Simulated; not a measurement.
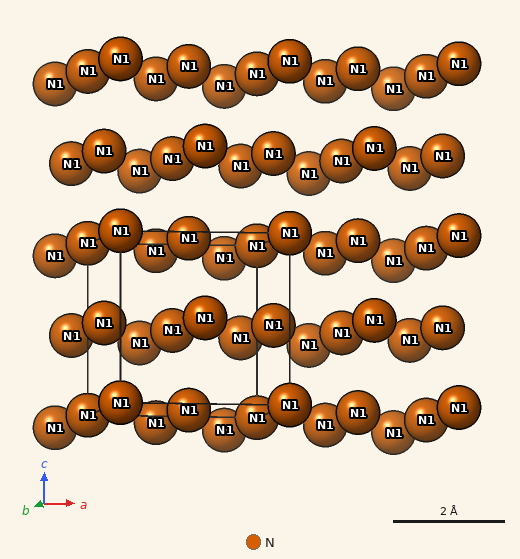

This is a symmetric starting cell of N. A ball-and-stick model of the conventional cell (4 times the calculation's cell), repeated 2 × 2 × 2 with one cell outlined, seen from a free direction. Lengths and directions refer to the drawn axes.

Level of theory: DFT LDA, scalar-relativistic, plane waves, PAW. Settings: plane-wave cutoff 420 eV; k-point mesh 22 × 22 × 22; occupations gaussian; smearing width 0.1 eV; no spin polarisation.

Change: All lengths are scaled by +2.2 % (volume +6.7 %), the atoms keeping their fractional coordinates. No relaxation follows. The starting cell wasn't computed here and needn't be at equilibrium, so the pressure needn't be due to the change alone.

The input:
```yaml
crystal:
  lattice:
    - [0.0, 1.58774379, 1.58774379]
    - [1.58774379, 0.0, 1.58774379]
    - [1.58774379, 1.58774379, 0.0]
  atoms:
    - { symbol: "N", position: [0.0, 0.0, 0.0] }
basis:
  ecutwfc: 420
kpoints:
  mp_grid: { grid: [22, 22, 22] }
hamiltonian:
  xc: lda
scf:
  occupations: { method: gaussian, width: 0.1 }
output:
  forces: true
  stress: true
  eigenvalues: true
  populations: true
  write_density: true
  write_potential: true
  elf: true
  volumetric_format: npy
```

Run as
```bash
dft run input.yaml --threads 1 --pin off --max-ram 1331MiB --backend cpu --events-out ev --progress --plain --runs-dir out
```

> Predict the response.

The pressure is −21.6 GPa (not all of it need come from the change, since the unchanged cell can be under pressure at this level too). All forces vanish by symmetry. The space group stays Fm-3m (No. 225).

Drawn alike, the variant:

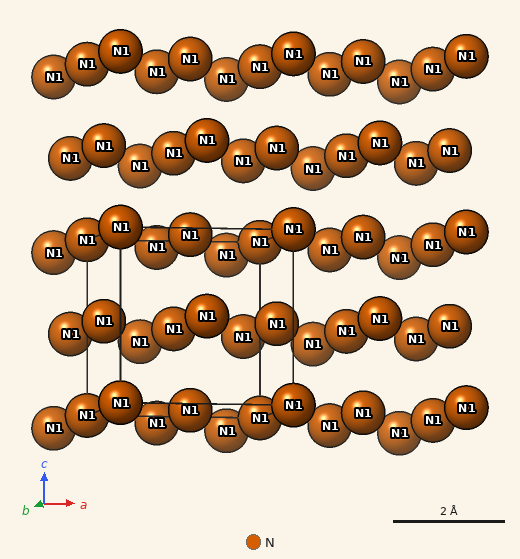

Time and hardware: the LDA single point behind this took 8 s (wall time) on one thread (processor not recorded). The program was a development build.
